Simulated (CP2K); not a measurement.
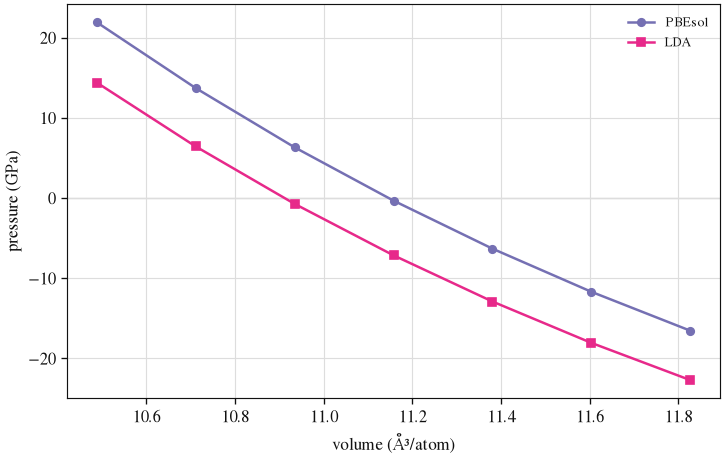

Caption: Pressure against volume, with one curve for each functional, for NbC (space group Fm-3m).

Settings that differ: PBEsol: potentials GTH-PBE-with-UZH-TZVP-basis; LDA: potentials GTH-PADE-with-UZH-TZVP-basis.

The fitted equilibrium volumes, smallest first, are LDA 10.910, PBEsol 11.146 Å³/atom. The fitted bulk moduli, smallest first, are PBEsol 316.6, LDA 335.0 GPa. For PBEsol, the pressure falls from 21.91 GPa at volume 10.49 Å³/atom to −16.56 GPa at 11.83 Å³/atom, and changes sign near 11.15 Å³/atom. For LDA, the pressure falls from 14.39 GPa at volume 10.49 Å³/atom to −22.72 GPa at 11.83 Å³/atom, and changes sign near 10.91 Å³/atom.

Calculation (CP2K 2026.2): DFT in Gaussian orbitals with a plane-wave density, no spin polarisation; energies at scaled volumes of the given cell, shape and fractions fixed, counted from the fit's minimum, third-order Birch-Murnaghan fit. All runs: no spin polarisation.

- k mesh: 10×10×10
- occupations: Fermi–Dirac
- smearing width: 0.1 eV
- density cutoff: 6123 eV

Wall-clock times with 2 atoms in the input: PBEsol equation of state, 13 min on 2 threads of Arm Neoverse V1; LDA equation of state, 14 min on 2 threads of Arm Neoverse N1. This isn't a like-for-like benchmark. The hosts were shared, so the times are rough.
